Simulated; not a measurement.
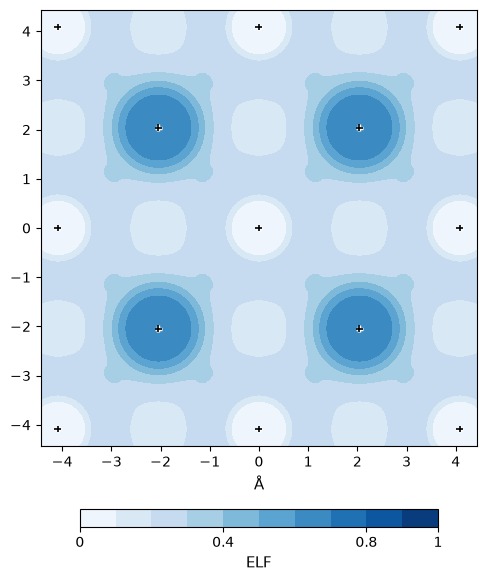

The electron localisation function on a plane through atoms (crosses mark nuclei in the plane).

Method: DFT PBEsol, scalar-relativistic, plane waves, PAW.

Candidates:
A. SnPt$_{3}$, a = 4.08 Å, b = 4.08 Å, c = 4.08 Å, α = 90.00°, β = 90.00°, γ = 90.00°. Space group Pm-3m; changed on purpose from its base cell (volume × 1.06); computed pressure about −11 GPa in this cell.
B. TaRu, a = 3.22 Å, b = 3.22 Å, c = 3.04 Å, α = 90.00°, β = 90.00°, γ = 90.00°. Space group P4/mmm; computed pressure about −5 GPa in this cell; computed without spin polarisation.
C. AlN, a = 3.11 Å, b = 3.11 Å, c = 4.98 Å, α = 90.00°, β = 90.00°, γ = 120.00°. Space group P6₃mc.

Which system is this?

Candidate A: SnPt$_{3}$ on the (100) plane of the conventional cell, which holds Sn and Pt. Sn–Pt (2.89 Å): the ELF is about 0.30 at the midpoint: no shared electron pair shows on this line.

Cost: 3 timed runs behind this (PBEsol single point; inputs of 2 to 4 atoms) needed 5 to 20 s of wall time each, on one thread of various Arm Neoverse and Intel Xeon processors. The hosts were shared, so the times are rough. The program was a development build.
